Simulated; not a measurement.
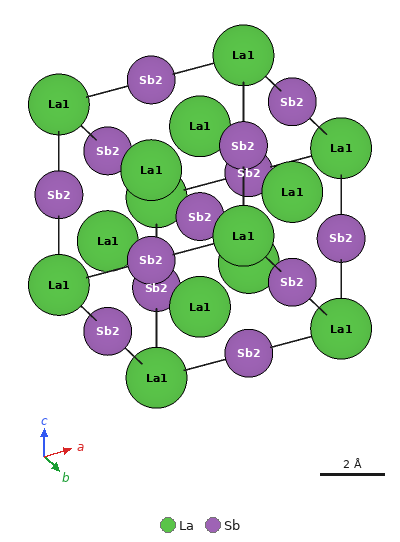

Figure 1. The input geometry of run A (spheres-only view of the cell 4 times as large as that of the calculation, set on its symmetry axes, seen at an oblique angle; atoms are numbered from 1 in the order of the input).

**Mending a band-structure calculation on LaSb**

System: LaSb (2 atoms in the cell, total charge +6).
Method of run A: DFT, LDA, all-electron LAPW, no spin polarisation.

The structure derives from a Materials Project entry. Some settings of this run were made unusual or wrong on purpose. Text and figures count atoms from 1; the logs count them from 0 in places.

### The input, run A
```yaml
crystal:
  lattice:
    - [0.0, 3.2811892911, 3.2811892911]
    - [3.2811892911, 0.0, 3.2811892911]
    - [3.2811892911, 3.2811892911, 0.0]
  atoms:
    - { symbol: La, position: [0.0, 0.0, 0.0] }
    - { symbol: Sb, position: [0.5, 0.5, 0.5] }
kpoints:
  mp_grid: { grid: [9, 9, 9] }
  band_path:
    path:
      - [0.0, 0.0, 0.0]
      - [0.5, 0.0, 0.5]
      - [0.625, 0.25, 0.625]
      - [0.375, 0.375, 0.75]
      - [0.0, 0.0, 0.0]
      - [0.5, 0.5, 0.5]
      - [0.5, 0.25, 0.75]
      - [0.5, 0.0, 0.5]
    npoints: 5
scf:
  occupations: { method: fermi_dirac, width: 0.05 }
  max_iter: 60
hamiltonian:
  xc: lda
  pseudopotentials: { kind: all_electron, lapw: { basis_error: 0.00025 } }
output:
  forces: true
  stress: true
  eigenvalues: true
total_charge: 6
```

Launched with:
```bash
dft run input.yaml --threads 1 --pin off --max-ram 2048MiB --backend cpu --events-out ev --progress --plain --runs-dir out
```

Hardware: 1 thread of an Arm (aarch64) CPU, shared host.

### Output, shortened to warnings, some set-up lines, iterations and results (run A)
```
Basis set: ecut = 184.20751494174948 eV, 411 PW (Γ), exchange–correlation at level 2
Symmetry: 48 space group operations
k-points: 35 of 729
Initial density: superposition of atomic densities (chi_scale 0.1, normalization cell, long waves kept (reshape's long-wave potential 0.00 eV rms))
[...]
SCF iter   1: F=—  HF=-407384.959491 eV  |F-HF|=—  |Δ(HF+E_count)|=         —  Δρ=2.81e-1  dr2=1.53e2  ethr=1.00e-1  ⟨swp⟩=3.0  Hψ=4244  notcnv=0
SCF iter   2: F=—  HF=-407283.572469 eV  |F-HF|=—  |Δ(HF+E_count)|=    1.01e2  Δρ=1.61e-1  dr2=5.02e1  ethr=1.00e-1  ⟨swp⟩=2.0  Hψ=7745  notcnv=0
SCF iter   3: F=—  HF=-407224.680796 eV  |F-HF|=—  |Δ(HF+E_count)|=    5.89e1  Δρ=4.60e-2  dr2=3.39e0  ethr=7.37e-3  ⟨swp⟩=2.0  Hψ=5756  notcnv=0
SCF iter   4: F=—  HF=-407221.580983 eV  |F-HF|=—  |Δ(HF+E_count)|=         —  Δρ=2.39e-2  dr2=1.00e0  ethr=7.37e-3  ⟨swp⟩=2.4  Hψ=3437  notcnv=0
SCF iter   5: F=—  HF=-407220.673228 eV  |F-HF|=—  |Δ(HF+E_count)|=   9.08e-1  Δρ=5.85e-3  dr2=6.46e-2  ethr=2.18e-3  ⟨swp⟩=2.2  Hψ=3667  notcnv=0
SCF iter   6: F=—  HF=-407220.526306 eV  |F-HF|=—  |Δ(HF+E_count)|=   1.47e-1  Δρ=4.51e-3  dr2=3.84e-2  ethr=1.40e-4  ⟨swp⟩=2.0  Hψ=3673  notcnv=0
SCF iter   7: F=—  HF=-407220.461573 eV  |F-HF|=—  |Δ(HF+E_count)|=   6.47e-2  Δρ=1.75e-3  dr2=5.89e-3  ethr=8.34e-5  ⟨swp⟩=2.1  Hψ=3801  notcnv=0
SCF iter   8: F=—  HF=-407220.448874 eV  |F-HF|=—  |Δ(HF+E_count)|=   1.27e-2  Δρ=3.70e-4  dr2=2.70e-4  ethr=1.28e-5  ⟨swp⟩=2.0  Hψ=3771  notcnv=0
SCF iter   9: F=—  HF=-407220.448477 eV  |F-HF|=—  |Δ(HF+E_count)|=   3.97e-4  Δρ=1.02e-4  dr2=2.03e-5  ethr=5.86e-7  ⟨swp⟩=2.0  Hψ=3535  notcnv=0
SCF iter  10: F=—  HF=-407220.448445 eV  |F-HF|=—  |Δ(HF+E_count)|=   3.17e-5  Δρ=7.24e-6  dr2=1.03e-7  ethr=4.42e-8  ⟨swp⟩=2.0  Hψ=3535  notcnv=0
SCF iter  11: F=-407220.448445 eV  HF=-407220.448445 eV  |F-HF|=1.16e-10  |Δ(HF+E_count)|=   2.75e-7  Δρ=1.67e-7  dr2=2.83e-11  ethr=2.23e-10  ⟨swp⟩=2.0  Hψ=3535  notcnv=0
SCF 1 converged in 11 iterations: F = -407220.448445 eV  dr2 = 2.83e-11
NSCF: frozen V_eff on 36 k-points
SCF converged after 11 iterations
Free energy (F): -407220.448445 eV
Harris-Foulkes:  -407220.448445 eV  (|F-HF|=1.16e-10)
Internal energy: -407220.448445 eV  (E = F + TS)
E sigma→0 (E₀):  -407220.448445 eV
Fermi energy:    6.338777 eV
--- Per-component energies (eV) ---
  E_band       = -3458.211504
  E_kinetic    = 432048.776565
  E_xc         = -9807.275187
  E_electrostatic = -829461.949823  (all electrons and nuclei)
  E_smearing   = -0.000000  (= −TS)
  E_closure    = 0.000000  (closes the sum)
  E_deformation_potential = 112.106412  (in the stress; not in F)
  E_atoms      = -407143.770109  (free atoms, spherical and without spin; not in F)
  Σ components = -407220.448445   (vs F -407220.448445, Δ=0.00e0)
  Basis errors (estimates in eV, not in F): energy 7.7e-5 per atom: plane waves 6.7e-5 (3.6e-5 summed), levels above the bands 8.0e-78, relativity 4.4e-9, radial functions 9.7e-6, core shells 2.0e-11; eigenvalues (radial functions only) 3.8e-7; not estimated: angular momenta, meshes, grids; target …
--- Forces (eV/Å), atoms counted from 1 ---
  atom   1  La     0.00000000    -0.00000000     0.00000000
  atom   2  Sb    -0.00000000     0.00000000     0.00000000
  max |Σ_I F_I| component: 5.75e-31 eV/Å
--- Stress (GPa, compression-positive) ---
       52.671897       0.000000      -0.000000
        0.000000      52.671897       0.000000
       -0.000000       0.000000      52.671897
  P = ⅓ Tr σ = 52.6719 GPa (526.719 kbar)
```

Question: What went wrong, and how is the input to be mended?

Answer: The input was spoiled on purpose: a charge that the system can't hold (`total_charge`). So large a charge makes the cell unphysical, and its energy depends on the uniform background. The run converged all the same; its numbers are those of the faulty input and shouldn't be used.

A run of the same system that converges differs from this input as follows (lines with − go, lines with + come):
```diff
-  max_iter: 60
-total_charge: 6
```

### Output, shortened to warnings, some set-up lines, iterations and results (run B)
```
Basis set: ecut = 184.20751494174948 eV, 411 PW (Γ), exchange–correlation at level 2
Symmetry: 48 space group operations
k-points: 35 of 729
Initial density: superposition of atomic densities (chi_scale 0.1, normalization cell, long waves kept (reshape's long-wave potential 0.00 eV rms))
[...]
SCF iter   1: F=—  HF=-407156.680688 eV  |F-HF|=—  |Δ(HF+E_count)|=         —  Δρ=1.65e-2  dr2=4.32e-1  ethr=8.33e-4  ⟨swp⟩=2.0  Hψ=7088  notcnv=0
SCF iter   2: F=—  HF=-407156.624358 eV  |F-HF|=—  |Δ(HF+E_count)|=   5.63e-2  Δρ=1.22e-2  dr2=2.55e-1  ethr=8.32e-4  ⟨swp⟩=2.0  Hψ=3642  notcnv=0
SCF iter   3: F=—  HF=-407156.623676 eV  |F-HF|=—  |Δ(HF+E_count)|=   6.82e-4  Δρ=5.63e-3  dr2=5.65e-2  ethr=4.90e-4  ⟨swp⟩=2.5  Hψ=3822  notcnv=0
SCF iter   4: F=—  HF=-407156.577712 eV  |F-HF|=—  |Δ(HF+E_count)|=   4.60e-2  Δρ=4.88e-4  dr2=1.37e-4  ethr=2.63e-7  ⟨swp⟩=2.9  Hψ=6191  notcnv=0
SCF iter   5: F=—  HF=-407156.576916 eV  |F-HF|=—  |Δ(HF+E_count)|=         —  Δρ=2.30e-4  dr2=9.84e-5  ethr=2.63e-7  ⟨swp⟩=3.0  Hψ=3748  notcnv=0
SCF iter   6: F=—  HF=-407156.576736 eV  |F-HF|=—  |Δ(HF+E_count)|=   1.80e-4  Δρ=1.47e-4  dr2=4.07e-5  ethr=1.89e-7  ⟨swp⟩=2.0  Hψ=3610  notcnv=0
SCF iter   7: F=—  HF=-407156.576720 eV  |F-HF|=—  |Δ(HF+E_count)|=   1.55e-5  Δρ=2.59e-5  dr2=1.15e-6  ethr=7.82e-8  ⟨swp⟩=2.0  Hψ=3610  notcnv=0
SCF iter   8: F=-407156.576720 eV  HF=-407156.576720 eV  |F-HF|=8.38e-9  |Δ(HF+E_count)|=   3.78e-7  Δρ=2.40e-6  dr2=9.19e-9  ethr=2.22e-9  ⟨swp⟩=2.0  Hψ=3610  notcnv=0
SCF 1 converged in 8 iterations: F = -407156.576720 eV  dr2 = 9.19e-9
NSCF: frozen V_eff on 36 k-points
SCF converged after 8 iterations
Free energy (F): -407156.576720 eV
Harris-Foulkes:  -407156.576720 eV  (|F-HF|=8.38e-9)
Internal energy: -407156.574707 eV  (E = F + TS)
E sigma→0 (E₀):  -407156.575713 eV
Entropy (-TS):   -0.002013 eV (-1.007 meV/atom)
Fermi energy:    11.661086 eV
--- Per-component energies (eV) ---
  E_band       = -3354.540305
  E_kinetic    = 432243.616530
  E_xc         = -9868.020317
  E_electrostatic = -829532.170920  (all electrons and nuclei)
  E_smearing   = -0.002013  (= −TS)
  E_closure    = 0.000000  (closes the sum)
  E_atoms      = -407143.770109  (free atoms, spherical and without spin; not in F)
  Σ components = -407156.576720   (vs F -407156.576720, Δ=0.00e0)
  Basis errors (estimates in eV, not in F): energy 9.2e-5 per atom: plane waves 8.0e-5 (4.3e-5 summed), levels above the bands 9.5e-19, relativity 4.1e-9, radial functions 1.2e-5, core shells 1.8e-10; eigenvalues (radial functions only) 2.5e-7; not estimated: angular momenta, meshes, grids; target …
--- Forces (eV/Å), atoms counted from 1 ---
  atom   1  La     0.00000000     0.00000000     0.00000000
  atom   2  Sb     0.00000000    -0.00000000     0.00000000
  max |Σ_I F_I| component: 8.55e-31 eV/Å
--- Stress (GPa, compression-positive) ---
       -3.871781       0.000000       0.000000
        0.000000      -3.871781       0.000000
        0.000000       0.000000      -3.871781
  P = ⅓ Tr σ = -3.8718 GPa (-38.718 kbar)
```

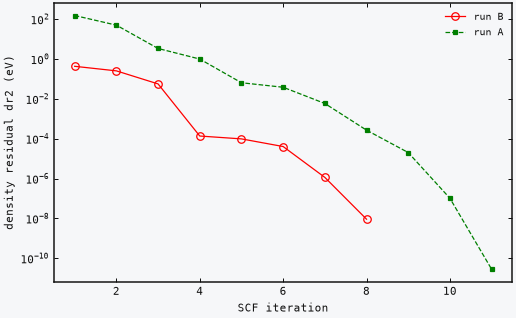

Figure 2. Convergence of the two runs: density residual dr2 against the SCF iteration. Run B takes 8 iterations in all, and run A takes 11.

### The two runs side by side

| quantity | run A | run B |
| --- | --- | --- |
| outcome | converged | converged |
| free energy per atom (eV) | −203610.2242 | −203578.2884 |
| energy per atom, smearing taken to zero (eV) | −203610.2242 | −203578.2879 |
| pressure (GPa) | 52.67 | −3.87 |
| largest force (eV/Å) | 0.000 | 0.000 |
| SCF iterations | 11 | 8 |
| irreducible k-points | 35 | 35 |
| plane waves at Γ | 411 | 411 |
| gap on the mesh (eV) | 7.19 | – |
| wall time (shared host) | 23 s | 19 s |

The total energies belong to different systems, so their difference says nothing on which is more stable or more accurate. The pressure goes from 52.67 to −3.87 GPa. A charged cell is computed with a uniform neutralising background, so its energy and pressure depend on the cell and aren't those of a real crystal. The SCF takes 8 iterations against 11.
